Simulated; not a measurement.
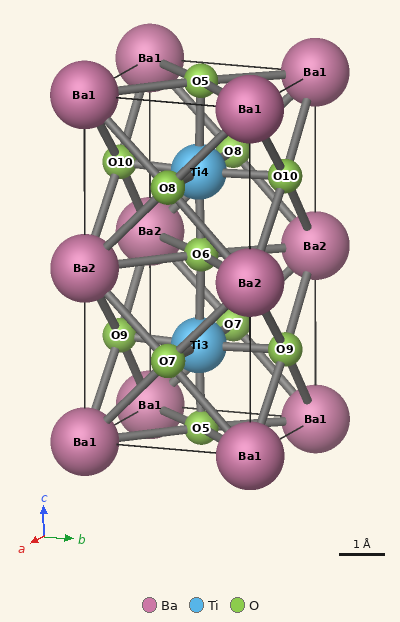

Fig. 1: The input geometry of run 1 (ball-and-stick view of the cell of the calculation, seen slightly off an axis; atoms are numbered from 1 in the order of the input).

**Two runs on BaTiO3**

System: BaTiO3 (R3m, 10 atoms in the cell).
Method of run 1: DFT with r2SCAN, PAW plane waves, no spin polarisation.

The structure derives from an entry of the Crystallography Open Database. Text and figures count atoms from 1; the logs count them from 0 in places.

### Input file, run 1
```yaml
crystal:
  lattice:
    - [4.04014052, 0.0, 0.0]
    - [0.01128204, 4.04012034, 0.0]
    - [0.02256408, 0.02250353, 8.0802205]
  atoms:
    - { symbol: Ba, position: [0.0, 0.0, 0.0] }
    - { symbol: Ba, position: [0.0, 0.0, 0.5] }
    - { symbol: Ti, position: [0.488, 0.488, 0.244] }
    - { symbol: Ti, position: [0.488, 0.488, 0.744] }
    - { symbol: O, position: [0.5116, 0.5116, 0.00975] }
    - { symbol: O, position: [0.5116, 0.5116, 0.50975] }
    - { symbol: O, position: [0.0195, 0.5116, 0.2558] }
    - { symbol: O, position: [0.0195, 0.5116, 0.7558] }
    - { symbol: O, position: [0.5116, 0.0195, 0.2558] }
    - { symbol: O, position: [0.5116, 0.0195, 0.7558] }
  symmetry: { tolerance: 0.0003 }
kpoints:
  mp_grid: { grid: [5, 5, 3], shift: [0, 0, 0] }
magnetization:
  spin_polarized: false
scf:
  occupations: { method: fermi_dirac }
hamiltonian:
  pseudopotentials: { kind: paw }
  xc: r2scan
basis:
  ecutwfc: 500
output:
  forces: true
  stress: true
  eigenvalues: true
```

Launched with:
```bash
dft run input.yaml --threads 1 --pin off --max-ram 2560MiB --backend cpu --events-out ev --progress --plain --runs-dir out
```

Hardware: 1 thread of Intel Xeon @ 2.80GHz (Skylake/Cascade Lake), 24 GiB of memory available, shared host.

### Output, shortened to warnings, some set-up lines, iterations and results (run 1)
```
Warning: crystal.lattice misses the space group found at crystal.symmetry.tolerance 3.0e-4 in a digit that the deck types, which is why this is a warning: making the lattice exact moves one of its numbers by a whole unit of that number's last typed decimal, or more. The operation that it misses by the most changes a squared length by the fraction 2.23e-6. The run uses the lattice that is a …
Basis set: ecut = 500 eV, 3409 PW (Γ), exchange–correlation on 120×120×240 points (64 copies of the dense FFT grid, shifted against one another)
Symmetry: 4 space group operations
k-points: 24 of 75 (time reversal used)
Initial density: superposition of atomic densities (neutral atoms: chi_scale 0, normalization atom), corrected by the library's trained network
[...]
SCF iter   1: F=—  HF=-20367.468004 eV  |F-HF|=—  |Δ(HF+E_count)|=         —  Δρ=2.10e-2  dr2=7.41e-1  dr2_τ=4.71e-1  ethr=1.77e-3  ⟨swp⟩=6.5  Hψ=5127  notcnv=0
SCF iter   2: F=—  HF=-20367.665472 eV  |F-HF|=—  |Δ(HF+E_count)|=   1.97e-1  Δρ=1.14e-2  dr2=1.09e-1  dr2_τ=4.19e-2  ethr=9.26e-4  ⟨swp⟩=3.8  Hψ=2556  notcnv=0  defer=49
SCF iter   3: F=—  HF=-20367.650510 eV  |F-HF|=—  |Δ(HF+E_count)|=   1.50e-2  Δρ=3.57e-3  dr2=1.16e-2  dr2_τ=8.49e-4  ethr=1.36e-4  ⟨swp⟩=2.0  Hψ=1774  notcnv=0  defer=49
SCF iter   4: F=—  HF=-20367.648941 eV  |F-HF|=—  |Δ(HF+E_count)|=   1.57e-3  Δρ=1.50e-3  dr2=2.14e-3  dr2_τ=3.25e-4  ethr=1.45e-5  ⟨swp⟩=2.0  Hψ=1868  notcnv=0  defer=49
SCF iter   5: F=—  HF=-20367.648650 eV  |F-HF|=—  |Δ(HF+E_count)|=   2.92e-4  Δρ=3.16e-4  dr2=1.01e-4  dr2_τ=8.33e-6  ethr=2.68e-6  ⟨swp⟩=2.5  Hψ=1785  notcnv=0  defer=49
SCF iter   6: F=—  HF=-20367.648648 eV  |F-HF|=—  |Δ(HF+E_count)|=   2.25e-6  Δρ=7.97e-5  dr2=1.00e-5  dr2_τ=5.98e-7  ethr=1.27e-7  ⟨swp⟩=2.3  Hψ=1840  notcnv=0  defer=49
SCF iter   7: F=—  HF=-20367.648648 eV  |F-HF|=—  |Δ(HF+E_count)|=   1.66e-7  Δρ=8.96e-6  dr2=7.99e-8  dr2_τ=2.00e-8  ethr=1.25e-10  ⟨swp⟩=8.4  Hψ=6385  notcnv=0
SCF iter   8: F=-20367.648648 eV  HF=-20367.648648 eV  |F-HF|=5.39e-8  |Δ(HF+E_count)|=   4.76e-8  Δρ=7.24e-6  dr2=6.56e-8  dr2_τ=6.48e-9  ethr=9.99e-11  ⟨swp⟩=2.0  Hψ=4119  …
SCF 1 converged in 8 iterations: F = -20367.648648 eV  dr2 = 6.56e-8
SCF converged after 8 iterations
Free energy (F): -20367.648648 eV
Harris-Foulkes:  -20367.648648 eV  (|F-HF|=5.39e-8)
Internal energy: -20367.648646 eV  (E = F + TS)
E sigma→0 (E₀):  -20367.648647 eV
Entropy (-TS):   -0.000001 eV (-0.000 meV/atom)
Fermi energy:    10.907580 eV
--- Per-component energies (eV) ---
  E_band       = -378.332458
  E_kinetic    = 1944.100219
  E_local      = -4294.126540  (includes V_loc(G=0)·N_el)
  E_nonlocal   = 399.170883
  E_hartree    = 1673.838848
  E_xc         = -949.493958
  E_vxc        = -1207.151271  (∫ρ·V_xc dr)
  E_paw        = -13569.815870  (= ΣΔE_a)
  E_vpaw       = -641.733610  (= ΣTr[D̂ρ^β])
  E_aug_tail   = 0.006248  (compensation charges beyond the density's cutoff)
  E_vtau       = 73.725981  (kinetic-family band-sum trace: ∫τ·v_τ [+ j·A + Jᵃ·Aᵃ] dr)
  E_ewald      = -5570.770747
  E_core_change = -0.557728  (= ΣΔE_core)
  E_smearing   = -0.000001  (= −TS)
  E_closure    = -0.000000  (closes the sum)
  Σ components = -20367.648648   (vs F -20367.648648, Δ=0.00e0)
--- Forces (eV/Å), atoms counted from 1 ---
  atom   1  Ba    -0.00799291    -0.00797063    -0.00810266
  atom   2  Ba    -0.00799291    -0.00797063    -0.00810266
  atom   3  Ti    -0.17172639    -0.17124754    -0.17427248
  atom   4  Ti    -0.17172639    -0.17124754    -0.17427248
  atom   5  O     -0.01331219    -0.01327504     0.20532296
  atom   6  O     -0.01331219    -0.01327504     0.20532296
  atom   7  O      0.20413283    -0.01161916    -0.01143078
  atom   8  O      0.20413283    -0.01161916    -0.01143078
  atom   9  O     -0.01104907     0.20416448    -0.01143081
  atom  10  O     -0.01104907     0.20416448    -0.01143081
  max |Σ_I F_I| component: 1.72e-4 eV/Å
--- Stress (GPa, compression-positive) ---
       -2.981818       0.082606       0.083177
        0.082606      -2.982279       0.082945
        0.083178       0.082946      -2.981765
  P = ⅓ Tr σ = -2.9820 GPa (-29.820 kbar)
```

The input of run 2 differs as follows (lines with − go, lines with + come):
```diff
-  mp_grid: { grid: [5, 5, 3], shift: [0, 0, 0] }
+  mp_grid: { grid: [2, 2, 1], shift: [0, 0, 0] }
+  hubbard: { sites: [{ species: Ti, l: d, u_eff: 8.0 }], double_counting: amf }
```

Predict how the results change.

The total energies belong to different models, so their difference says nothing on which is more stable or more accurate. The pressure goes from −2.98 to −1.69 GPa. The largest force goes from 0.299 to 2.282 eV/Å. The SCF takes 9 iterations against 8. The irreducible k-points go from 24 to 3. On the same kind of shared host run 2 took about 0.29 times as long. The two runs start from different initial densities, which also moves the count.

### Output, shortened to warnings, some set-up lines, iterations and results (run 2)
```
Warning: crystal.lattice misses the space group found at crystal.symmetry.tolerance 3.0e-4 in a digit that the deck types, which is why this is a warning: making the lattice exact moves one of its numbers by a whole unit of that number's last typed decimal, or more. The operation that it misses by the most changes a squared length by the fraction 2.23e-6. The run uses the lattice that is a …
Basis set: ecut = 500 eV, 3409 PW (Γ), exchange–correlation on 120×120×240 points (64 copies of the dense FFT grid, shifted against one another)
Symmetry: 4 space group operations
k-points: 3 of 4
Initial density: superposition of atomic densities (chi_scale 0.1, normalization cell, long waves of neutral atoms under a Hubbard term (reshape's long-wave potential 0.00 eV rms, cloud 2.81 Å wide))
[...]
SCF iter   1: F=—  HF=-20366.681658 eV  |F-HF|=—  |Δ(HF+E_count)|=         —  Δρ=5.61e-2  dr2=4.97e0  dr2_τ=5.11e-1  ethr=3.10e-3  ⟨swp⟩=8.7  Hψ=692  notcnv=0
SCF iter   2: F=—  HF=-20366.831483 eV  |F-HF|=—  |Δ(HF+E_count)|=   1.50e-1  Δρ=3.07e-2  dr2=9.51e-1  dr2_τ=1.23e-1  ethr=3.10e-3  ⟨swp⟩=3.0  Hψ=336  notcnv=0  defer=6
SCF iter   3: F=—  HF=-20366.905752 eV  |F-HF|=—  |Δ(HF+E_count)|=   7.43e-2  Δρ=1.45e-2  dr2=3.56e-1  dr2_τ=2.71e-2  ethr=1.19e-3  ⟨swp⟩=2.0  Hψ=224  notcnv=0  defer=6
SCF iter   4: F=—  HF=-20366.900854 eV  |F-HF|=—  |Δ(HF+E_count)|=   4.90e-3  Δρ=6.11e-3  dr2=4.18e-2  dr2_τ=6.16e-3  ethr=4.45e-4  ⟨swp⟩=2.3  Hψ=270  notcnv=0  defer=6
SCF iter   5: F=—  HF=-20366.899791 eV  |F-HF|=—  |Δ(HF+E_count)|=   1.06e-3  Δρ=1.51e-3  dr2=2.27e-3  dr2_τ=2.60e-4  ethr=5.22e-5  ⟨swp⟩=3.0  Hψ=246  notcnv=0  defer=3
SCF iter   6: F=—  HF=-20366.900338 eV  |F-HF|=—  |Δ(HF+E_count)|=   5.47e-4  Δρ=2.90e-4  dr2=7.72e-5  dr2_τ=5.92e-6  ethr=2.83e-6  ⟨swp⟩=2.0  Hψ=211  notcnv=0  defer=3
SCF iter   7: F=—  HF=-20366.900376 eV  |F-HF|=—  |Δ(HF+E_count)|=   3.80e-5  Δρ=6.63e-5  dr2=5.12e-6  dr2_τ=3.00e-7  ethr=9.65e-8  ⟨swp⟩=3.0  Hψ=308  notcnv=0  defer=3
SCF iter   8: F=—  HF=-20366.900378 eV  |F-HF|=—  |Δ(HF+E_count)|=   2.23e-6  Δρ=4.44e-5  dr2=2.10e-6  dr2_τ=2.77e-7  ethr=6.40e-9  ⟨swp⟩=2.0  Hψ=236  notcnv=0  defer=3
SCF iter   9: F=-20366.900378 eV  HF=-20366.900378 eV  |F-HF|=3.29e-8  |Δ(HF+E_count)|=   4.13e-7  Δρ=6.89e-6  dr2=6.55e-8  dr2_τ=5.53e-9  ethr=1.25e-10  ⟨swp⟩=5.3  Hψ=690  …
SCF 1 converged in 9 iterations: F = -20366.900378 eV  dr2 = 6.55e-8
SCF converged after 9 iterations
Free energy (F): -20366.900378 eV
Harris-Foulkes:  -20366.900378 eV  (|F-HF|=3.29e-8)
Internal energy: -20366.900373 eV  (E = F + TS)
E sigma→0 (E₀):  -20366.900375 eV
Entropy (-TS):   -0.000005 eV (-0.000 meV/atom)
Fermi energy:    11.030128 eV
--- Per-component energies (eV) ---
  E_band       = -378.010039
  E_kinetic    = 1945.302730
  E_local      = -4293.681809  (includes V_loc(G=0)·N_el)
  E_nonlocal   = 399.111726
  E_hartree    = 1673.230320
  E_xc         = -949.328788
  E_vxc        = -1206.770405  (∫ρ·V_xc dr)
  E_hubbard    = -0.180153  (on-site DFT+U / exact-exchange correction)
  E_vhub       = -0.360296  (the Hubbard potential's part of the band-sum identity)
  E_paw        = -13570.032202  (= ΣΔE_a)
  E_vpaw       = -641.746894  (= ΣTr[D̂ρ^β])
  E_aug_tail   = 0.006279  (compensation charges beyond the density's cutoff)
  E_vtau       = 73.662016  (kinetic-family band-sum trace: ∫τ·v_τ [+ j·A + Jᵃ·Aᵃ] dr)
  E_ewald      = -5570.770747
  E_core_change = -0.557728  (= ΣΔE_core)
  E_smearing   = -0.000005  (= −TS)
  E_closure    = 0.000000  (closes the sum)
  Σ components = -20366.900378   (vs F -20366.900378, Δ=0.00e0)
DFT+U double counting: amf (around mean field; hamiltonian.hubbard.double_counting)
--- Forces (eV/Å), atoms counted from 1 ---
  atom   1  Ba    -0.07000989    -0.06981467    -0.06962189
  atom   2  Ba    -0.07000989    -0.06981467    -0.06962189
  atom   3  Ti    -1.32095199    -1.31726858    -1.31362252
  atom   4  Ti    -1.32095199    -1.31726858    -1.31362252
  atom   5  O      0.33990826     0.33896050     0.70930260
  atom   6  O      0.33990826     0.33896050     0.70930260
  atom   7  O      0.71116744     0.33791992     0.33697745
  atom   8  O      0.71116744     0.33791992     0.33697745
  atom   9  O      0.33990448     0.71022108     0.33697739
  atom  10  O      0.33990448     0.71022108     0.33697739
  max |Σ_I F_I| component: 3.66e-5 eV/Å
--- Stress (GPa, compression-positive) ---
       -1.692720       0.265973       0.265225
        0.265973      -1.694205       0.264485
        0.265225       0.264485      -1.695828
  P = ⅓ Tr σ = -1.6943 GPa (-16.943 kbar)
Occupation matrices written to [file]
```

### The two runs side by side

```csv
quantity,run 1,run 2
outcome,converged,converged
free energy per atom (eV),−2036.7649,−2036.6900
pressure (GPa),−2.98,−1.69
largest force (eV/Å),0.299,2.282
SCF iterations,8,9
irreducible k-points,24,3
plane waves at Γ,3409,3409
wall time (shared host),38 s,11 s
```

For both runs: Warnings: the structure was made exactly symmetric. For run 2: These settings are looser than, or depart from, a standard set-up, so the numbers are not reference values for this system.
